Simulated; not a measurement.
System: BaF2.

```xyz
12
Lattice="6.2448 0.0000 0.0000 0.0000 6.2448 0.0000 0.0000 0.0000 6.2448" Properties=species:S:1:pos:R:3 pbc="T T T"
Ba    0.0000    0.0000    0.0000
Ba    3.1224    3.1224    0.0000
Ba    3.1224    0.0000    3.1224
Ba    0.0000    3.1224    3.1224
F     1.5612    1.5612    1.5612
F     4.6836    4.6836    1.5612
F     4.6836    1.5612    4.6836
F     1.5612    4.6836    4.6836
F     4.6836    1.5612    1.5612
F     1.5612    4.6836    1.5612
F     1.5612    1.5612    4.6836
F     4.6836    4.6836    4.6836
```

Space group Fm-3m; a cell that goes back to a database of computed crystals (as listed there, or changed since), not necessarily the ambient phase.

These are results of DFT PBE, scalar-relativistic, plane waves, PAW, not measurements.

Predict the valence pseudo-density and electron localisation function between the atoms.

Ba–F (2.70 Å): ρ at the midpoint is about 0.23 e/Å³, with its minimum of 0.19 e/Å³ about 1.5 Å from Ba; the ELF is about 0.15 at the midpoint: a largely ionic contact.

Metal or insulator at this level of theory?

It is gapped, with a Kohn–Sham gap of 6.8 eV on the k-point mesh (the band edges may lie off the mesh, which would make the gap smaller).

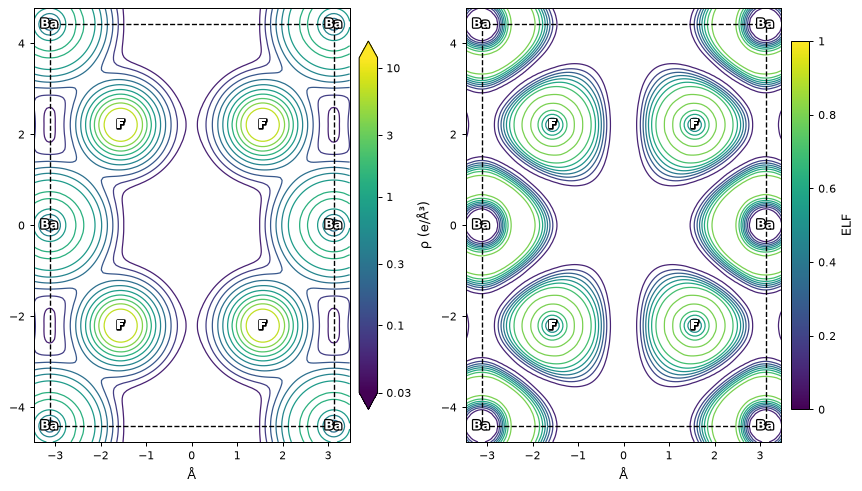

Computed valence pseudo-density and electron localisation function on the (011) plane of the conventional cell, in this order. 

The density is the valence pseudo-density of a PAW calculation; it isn't the true density close to the nuclei.

Timing: the PBE cell relaxation behind this (3 atoms in its input) took 1.3 s of wall time on 8 threads of Arm Neoverse V1, with a peak memory of 0.37 GiB. The command was `dft run input.yaml --threads 8 --pin off --max-ram 14336MiB --backend cpu --events-out ev --progress --plain --runs-dir out`. The host was shared, and the program was a development build.
